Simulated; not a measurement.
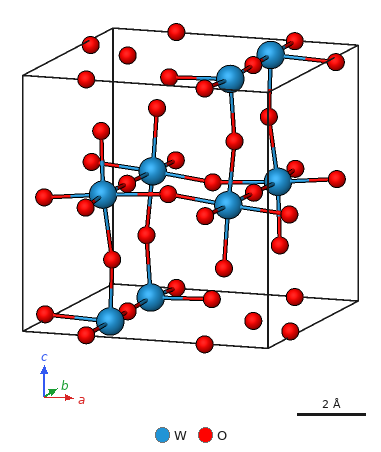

This is the input geometry for a relaxation of a crystal of WO₃ (built on the database_60 type) (coarse preliminary run). The picture is a ball-and-stick view of the cell of the calculation, seen slightly off an axis.

Case: structure listed in a database for this formula (Pbcn, No. 60).

All numbers below come from an electronic-structure code, DFT PBE, scalar-relativistic, plane waves, PAW.

Input
```yaml
crystal:
  lattice:
    - [7.69379305, 0.0, 0.0]
    - [0.0, 7.75876421, 0.0]
    - [0.0, 0.0, 7.68587757]
  atoms:
    - { symbol: W, position: [0.74064382, 0.26445983, 0.49336318] }
    - { symbol: W, position: [0.75935618, 0.23554017, 0.99336318] }
    - { symbol: W, position: [0.25935618, 0.73554017, 0.50663682] }
    - { symbol: W, position: [0.24064382, 0.76445983, 0.00663682] }
    - { symbol: W, position: [0.75935618, 0.76445983, 0.49336318] }
    - { symbol: W, position: [0.74064382, 0.73554017, 0.99336318] }
    - { symbol: W, position: [0.24064382, 0.23554017, 0.50663682] }
    - { symbol: W, position: [0.25935618, 0.26445983, 0.00663682] }
    - { symbol: O, position: [0.99799679, 0.24198938, 0.47839775] }
    - { symbol: O, position: [0.50200321, 0.25801062, 0.97839775] }
    - { symbol: O, position: [0.00200321, 0.75801062, 0.52160225] }
    - { symbol: O, position: [0.49799679, 0.74198938, 0.02160225] }
    - { symbol: O, position: [0.00200321, 0.24198938, 0.02160225] }
    - { symbol: O, position: [0.49799679, 0.25801062, 0.52160225] }
    - { symbol: O, position: [0.99799679, 0.75801062, 0.97839775] }
    - { symbol: O, position: [0.50200321, 0.74198938, 0.47839775] }
    - { symbol: O, position: [0.72809945, 0.25107085, 0.24812288] }
    - { symbol: O, position: [0.77190055, 0.24892915, 0.74812288] }
    - { symbol: O, position: [0.27190055, 0.74892915, 0.75187712] }
    - { symbol: O, position: [0.22809945, 0.75107085, 0.25187712] }
    - { symbol: O, position: [0.77190055, 0.75107085, 0.24812288] }
    - { symbol: O, position: [0.72809945, 0.74892915, 0.74812288] }
    - { symbol: O, position: [0.22809945, 0.24892915, 0.75187712] }
    - { symbol: O, position: [0.27190055, 0.25107085, 0.25187712] }
    - { symbol: O, position: [0.24265167, 0.49690489, 0.50100042] }
    - { symbol: O, position: [0.75734833, 0.49690489, 0.99899958] }
    - { symbol: O, position: [0.25734833, 0.99690489, 0.50100042] }
    - { symbol: O, position: [0.24265167, 0.50309511, 0.00100042] }
    - { symbol: O, position: [0.74265167, 0.99690489, 0.99899958] }
    - { symbol: O, position: [0.75734833, 0.50309511, 0.49899958] }
    - { symbol: O, position: [0.25734833, 0.00309511, 0.00100042] }
    - { symbol: O, position: [0.74265167, 0.00309511, 0.49899958] }
basis:
  ecutwfc: 420
kpoints:
  mp_grid: { grid: [2, 2, 2] }
hamiltonian:
  xc: pbe
scf:
  occupations: { method: gaussian, width: 0.1 }
  lower_state_search: "off"
output:
  forces: true
  stress: true
  eigenvalues: true
relax:
  adjacent_minimum: "off"
  f_tol: 0.04
  max_steps: 70
  cell: { stress_tol: 0.4 }
```

Command:
```bash
dft run input.yaml --threads 1 --pin off --max-ram 2560MiB --backend cpu --events-out ev --progress --plain --runs-dir out
```

What does the optimiser find from here?

The energy falls by 33.9 meV per atom in 7 accepted moves (10 points after the start). The largest force component goes from 0.91 to 0.017 eV/Å. Pressure: −6.15 GPa at the start and 0.03 GPa at the end. The line search rejected the trial steps at points 3, 7 of the run, counted from 0. The SCF was repeated once at an unchanged geometry on a basis and grid sized afresh for the cell, which shifted the energy by 0.2 meV per atom at most. The largest moves relative to the cell, 0.16 Å, are those of 8 atoms (W1, W2, W3, W4 and others). W2 goes along [3 −2 −3]. By element the largest moves are W 0.16 Å, O 0.07 Å. The volume changes by −0.5 %, with a 7.694 → 7.680 Å (−0.2 %), b 7.759 → 7.737 Å (−0.3 %), c 7.686 → 7.687 Å (0.0 %). Among the contacts that change: W1–O18 1.976 → 2.081 Å, W1–O17 1.890 → 1.799 Å, W1–O9 1.991 → 2.074 Å, W1–O14 1.880 → 1.803 Å. Bond angles that change, for instance: O30–W5–O32 174.9° → 167.0°, O11–W5–O16 172.7° → 165.5°, O21–W5–O22 172.2° → 165.8°. The space group stays Pbcn (No. 60).

After the run, drawn alike:

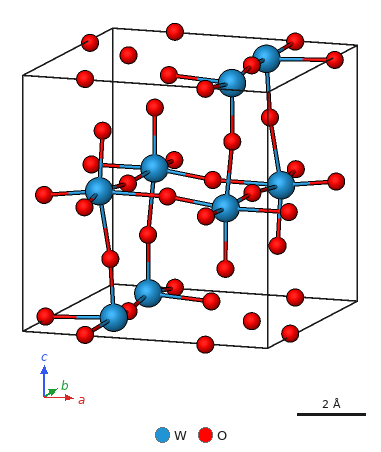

Timing: the PBE cell relaxation behind this (32 atoms in its input) took 6.9 min on one thread of Intel Xeon Platinum 8375C (Ice Lake), with a peak memory of 1 GiB. The host was shared, so the time is rough. The program was a development build.
